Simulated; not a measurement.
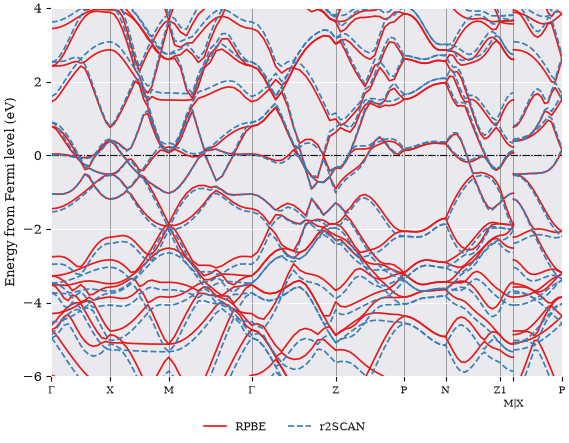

Band structures of W₂B, space group I4/mcm, 6 atoms in the primitive cell (a = 5.568 Å, c = 4.744 Å (tetragonal axes)), by two methods on the same cell. Each is counted from its own Fermi level.

Question: How do the methods compare?

Answer: Both give a metal. Levels within 1 eV of the Fermi level differ by 0.05 eV on average and by 0.16 eV at most (at Z). Filled levels 1 to 5 eV under it lie 0.17 eV deeper on average in r2SCAN than in RPBE.

Settings. RPBE: built-in PAW, no spin polarisation, no spin-orbit coupling, 5×5×5 k mesh, 420 eV cutoff, Fermi-Dirac smearing of 0.05 eV. r2SCAN: built-in PAW, no spin polarisation, no spin-orbit coupling, 5×5×5 k mesh, 500 eV cutoff, Fermi-Dirac smearing of 0.05 eV.

In reduced coordinates of the cell that was run, X is (0, 0, 0.5), M is (−0.5, 0.5, 0.5), Z is (0.431, 0.431, −0.431), P is (0.25, 0.25, 0.25), N is (0, 0.5, 0) and Z1 is (−0.431, 0.569, 0.431). The cell is at 9 GPa in RPBE and 0 GPa in r2SCAN. Spin-orbit coupling is left out, which matters for W. The PAW data sets were made with another functional. The k mesh is thin for a metal, so its Fermi level is uncertain by some hundredths of an eV.

Wall times with 6 atoms in the input: RPBE band structure, 12 s; r2SCAN band structure, 38 s. They ran on 2 threads of Arm Neoverse N1. The times give a sense of scale, and aren't a controlled comparison. The hosts were shared, so the times are rough. The program was a development build.
